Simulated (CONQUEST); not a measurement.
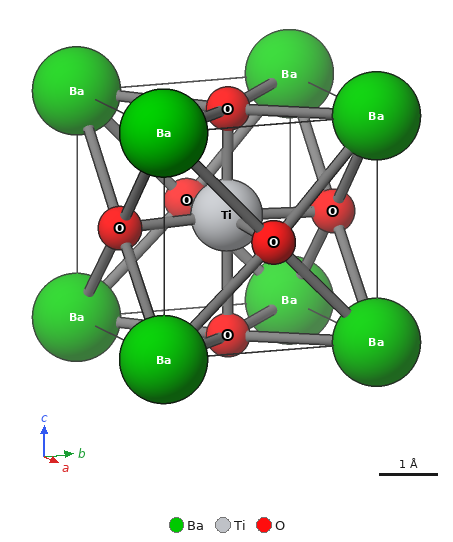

The structure (ball-and-stick view of the cell of the calculation, seen slightly off an axis).

Single-point calculation, with input and output: BaTiO$_{3}$

The run: single-point calculation of BaTiO$_{3}$ (5 atoms in the cell). Method and program: Kohn-Sham DFT of a periodic cell, PBE, PseudoDojo NC PBE, no spin polarisation (CONQUEST 1.3).

The structure derives from an entry of the Crystallography Open Database. It belongs to a series of runs on one base structure; here: atoms moved at random by about 0.05 A.

The program's output:
```
Simulation cell dimensions:     7.5585 a0 x     7.5585 a0 x     7.5929 a0

      Atomic coordinates (a0)
         Atom         X         Y         Z  Species
            1    0.1163    7.4836    0.0294        1
            2    3.7819    3.7557    3.8467        2
            3    3.7827    7.5306    3.7012        3
            4    0.0035    3.8808    3.6322        3
            5    3.7266    3.8283    7.4059        3

WARNING: matrix size is a prime number      53

WARNING: prime: set block_size_c = block_size_r = 1

         Monkhorst-Pack mesh:   7 x   7 x   7 gamma-centred
        This calculation includes non-local pseudopotentials,
         with a maximum core radius of     10.78210748

    Job title: BaTiO3
    Job to be run: static calculation

    Ground state search:
      Support functions represented with PAO basis
      1:1 PAO to SF mapping
      Non-spin-polarised electrons
      Solving for the K matrix using diagonalisation
      Using Fermi-Dirac smearing

    Integration grid size:     48 x   48 x   48

    Integration grid spacing:  0.157 a0 x 0.157 a0 x 0.158 a0

    Number of species:  3
    --------------------------------------------------------
    |   #  mass (au)  Charge (e)  SF Rad (a0)  NSF  Label  |
    --------------------------------------------------------
    |   1    137.330      10.000       11.073   13  Ba     |
    |   2     47.880      12.000        8.542   13  Ti     |
    |   3     16.000       6.000        5.220    9  O      |
    --------------------------------------------------------
          SCF tolerance:                 0.00000100
          SCF iterations:               100

    The functional used will be GGA PBE96

           radial cut-off to be used is taken to be max PAO cut-off radius for this species:   10.782107

           greatest ang. mom. for making density from PAOs:  2

           radial cut-off to be used is taken to be max PAO cut-off radius for this species:    8.226919

           greatest ang. mom. for making density from PAOs:  2

           radial cut-off to be used is taken to be max PAO cut-off radius for this species:    4.914330

           greatest ang. mom. for making density from PAOs:  2
    Minimum blocs/proc is     1728. Maximum blocs/proc is     1728
    set_atom_dens: In set_atomic_density, electrons :      40.000000000000
 matrix_size & matrix_size_padH =           53          53

    Screened ion int: energy:    -102.915623956900 Ha

    new_SC_potl: Starting.  Tolerance:  0.10000E-05

    PulayMixSC: Starting Pulay mixing, A_up =  0.500 A_dn =  0.500
    PulayMixSC: Spin non-polarised calculation.
          Harris-Foulkes Energy            :      -137.539708977499657 Ha
          (TS=0 as O(N) or entropic contribution is negligible)
          DFT Total Energy                 :      -136.770571194248362 Ha
          Total number of electrons        :        40.000000000000213
    PulayMixSC: Pulay iteration     1 residual:              0.10136E-01
          Harris-Foulkes Energy            :      -137.605690238683252 Ha
          GroundState Energy (E-(1/2)TS)   :      -137.606301175679363 Ha
          Free Energy (E-TS)               :      -137.606912112675474 Ha
          DFT Total Energy                 :      -134.543128882683334 Ha
          Total number of electrons        :        39.999996327815104
    PulayMixSC: Pulay iteration     2 residual:              0.18633E-01
          Harris-Foulkes Energy            :      -137.361262065535072 Ha
          GroundState Energy (E-(1/2)TS)   :      -137.361262083107960 Ha
          Free Energy (E-TS)               :      -137.361262100680818 Ha
          DFT Total Energy                 :      -137.166828465562077 Ha
          Total number of electrons        :        39.999994483833781
    PulayMixSC: Pulay iteration     3 residual:              0.45044E-02
          Harris-Foulkes Energy            :      -137.320763219629072 Ha
          (TS=0 as O(N) or entropic contribution is negligible)
          DFT Total Energy                 :      -137.268615717163556 Ha
          Total number of electrons        :        39.999989575655398
    PulayMixSC: Pulay iteration     4 residual:              0.23442E-02
          Harris-Foulkes Energy            :      -137.309444847959583 Ha
          (TS=0 as O(N) or entropic contribution is negligible)
          DFT Total Energy                 :      -137.303290089250737 Ha
          Total number of electrons        :        39.999985032198516
    PulayMixSC: Pulay iteration     5 residual:              0.88679E-03
          Harris-Foulkes Energy            :      -137.308261804938979 Ha
          (TS=0 as O(N) or entropic contribution is negligible)
          DFT Total Energy                 :      -137.307559903348050 Ha
          Total number of electrons        :        39.999981934799074
    PulayMixSC: Pulay iteration     6 residual:              0.28564E-03
          Harris-Foulkes Energy            :      -137.308131839423140 Ha
          (TS=0 as O(N) or entropic contribution is negligible)
          DFT Total Energy                 :      -137.308066083977366 Ha
          Total number of electrons        :        39.999982428138253
    PulayMixSC: Pulay iteration     7 residual:              0.95394E-04
          Harris-Foulkes Energy            :      -137.308117949158316 Ha
          (TS=0 as O(N) or entropic contribution is negligible)
          DFT Total Energy                 :      -137.308117704329106 Ha
          Total number of electrons        :        39.999982335791593
    PulayMixSC: Pulay iteration     8 residual:              0.10192E-04
          Harris-Foulkes Energy            :      -137.308118018209541 Ha
          (TS=0 as O(N) or entropic contribution is negligible)
          DFT Total Energy                 :      -137.308117368837770 Ha
          Total number of electrons        :        39.999982302982652
    PulayMixSC: Pulay iteration     9 residual:              0.83723E-05
          Harris-Foulkes Energy            :      -137.308117889872364 Ha
          (TS=0 as O(N) or entropic contribution is negligible)
          DFT Total Energy                 :      -137.308117879881166 Ha
          Total number of electrons        :        39.999982311984873
    PulayMixSC: Pulay iteration    10 residual:              0.12186E-05
          Harris-Foulkes Energy            :      -137.308117889270079 Ha
          (TS=0 as O(N) or entropic contribution is negligible)
          DFT Total Energy                 :      -137.308117882205863 Ha
          Total number of electrons        :        39.999982307822926
    PulayMixSC: Pulay iteration    11 residual:              0.10063E-05
          Harris-Foulkes Energy            :      -137.308117887707994 Ha
          (TS=0 as O(N) or entropic contribution is negligible)
          DFT Total Energy                 :      -137.308117887680282 Ha
          Total number of electrons        :        39.999982305899351
    PulayMixSC: Pulay iteration    12 residual:              0.17500E-06
    PulayMixSC: Reached SCF tolerance of  0.17500E-06 after     12 iterations
      | Number of electrons      =        39.999982
      |* band energy as 2Tr[K.H] =       -34.666965882769247 Ha
      |  screened ion-ion energy =      -102.915623956899864 Ha
      |  Ha correction           =        -0.827571569403946 Ha
      |  XC correction           =         1.102047357363705 Ha
      |* Harris-Foulkes energy   =      -137.308117887707994 Ha
      |* DFT total energy        =      -137.308117887680282 Ha
      |  estimated accuracy      =        -0.000000000027711 Ha

    force: Forces on atoms (Ha/a0)
    force:  Atom   X              Y              Z
    force:     1  -0.0092783466   0.0066723839  -0.0056749212
    force:     2   0.0039474852  -0.0015638233   0.0053672293
    force:     3   0.0017029555   0.0093996718  -0.0025431789
    force:     4  -0.0013039789  -0.0080626020   0.0017424889
    force:     5   0.0052105815  -0.0062977770   0.0004168552

    force: Maximum force :        0.00939967(Ha/a0) on atom         3 in y direction
    force: Force Residual:        0.00942442 Ha/a0
    force: Total stress:         -6.36244773     0.25193428    -0.26131935 GPa
                             0.25193428    -6.93625495     0.60135039
                            -0.26131935     0.60135039    -7.95433721
    force: Average pressure:      7.08434663 GPa

    force: Finished force
    get_E_and_F: Change in energy during last step of electronic optimisation:  0.15621E-08

    BIBLIOGRAPHY: Please consider citing the following references in the conquest.bib file

    CONQUEST:         Bowler2002pt, Miyazaki2004, Nakata2020
    Basis:            Bowler2019
    DM:               Bowler:2006xr
    Pseudopotentials: Hamann2013, Bowler2019
    XC functional:    Perdew1996

    Warnings written to file Conquest_warnings; please check
```

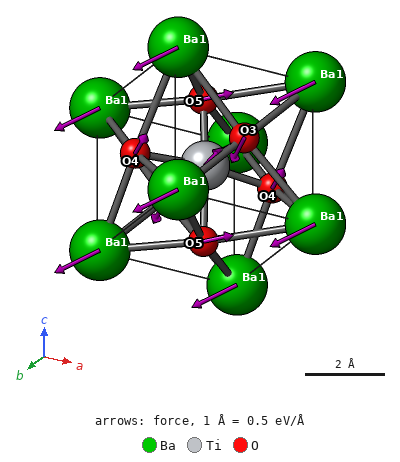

Forces on the atoms as pink arrows (ball-and-stick view of the cell of the calculation, seen at an oblique angle; atoms are numbered from 1 in the order of the input). The largest act on Ba1 (0.66 eV/Å); O3 (0.51 eV/Å); O4 (0.43 eV/Å); O5 (0.42 eV/Å), among others. The geometry is not a stationary point of this energy.

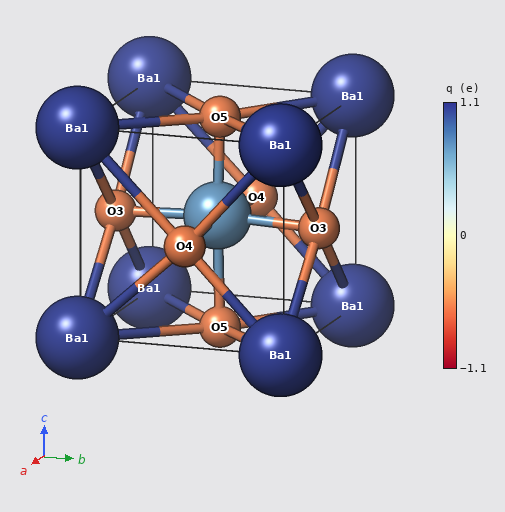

Mulliken charges, as the colour of each atom (ball-and-stick view of the cell of the calculation, seen slightly off an axis; atoms are numbered from 1 in the order of the input). By element: Ba +1.05, Ti +0.72 and O −0.59 e.

This output came from the following input.

The input:
```
IO.Title BaTiO3
IO.Coordinates coords.dat
IO.FractionalAtomicCoords T
IO.Iprint 2
IO.Iprint_init 1
General.NumberOfSpecies 3
General.PseudopotentialType hamann
AtomMove.TypeOfRun static
AtomMove.FullStress T
Grid.GridCutoff 150
DM.SolutionMethod diagon
Diag.MPMesh T
Diag.GammaCentred T
Diag.MPMeshX 7
Diag.MPMeshY 7
Diag.MPMeshZ 7
Diag.kT 0.00183747
minE.SCTolerance 1e-6
SC.MaxIters 100
IO.AtomChargeOutput T
%block ChemicalSpeciesLabel
1 137.330 Ba
2 47.880 Ti
3 16.000 O
%endblock
```

Run as:
```bash
Conquest
```

Key numbers:

| quantity | value |
| --- | --- |
| outcome | converged |
| space group (tolerance 0.01 Å) | P1 (1) |
| electrons treated | 40 |
| free energy | −3736.3442 eV |
| Fermi energy | −8.902 eV |
| gap on the k-point mesh | 1.56 eV |
| pressure | 7.08 GPa |
| largest force (length of the vector) | 0.656 eV/Å |
| hardware | 1 thread of Intel Xeon (Granite Rapids), 192 GiB of memory available, shared host |
| wall time | 3.6 min |
| peak memory | 1.2 GiB |

Further notes kept with the run: readDiagInfo: matrix size is a prime number 53; readDiagInfo: prime: set block_size_c = block_size_r = 1. Points of doubt noted for this run: small atomic basis. The cell is under a pressure of 7.1 GPa at this level, so it is not at its equilibrium volume.
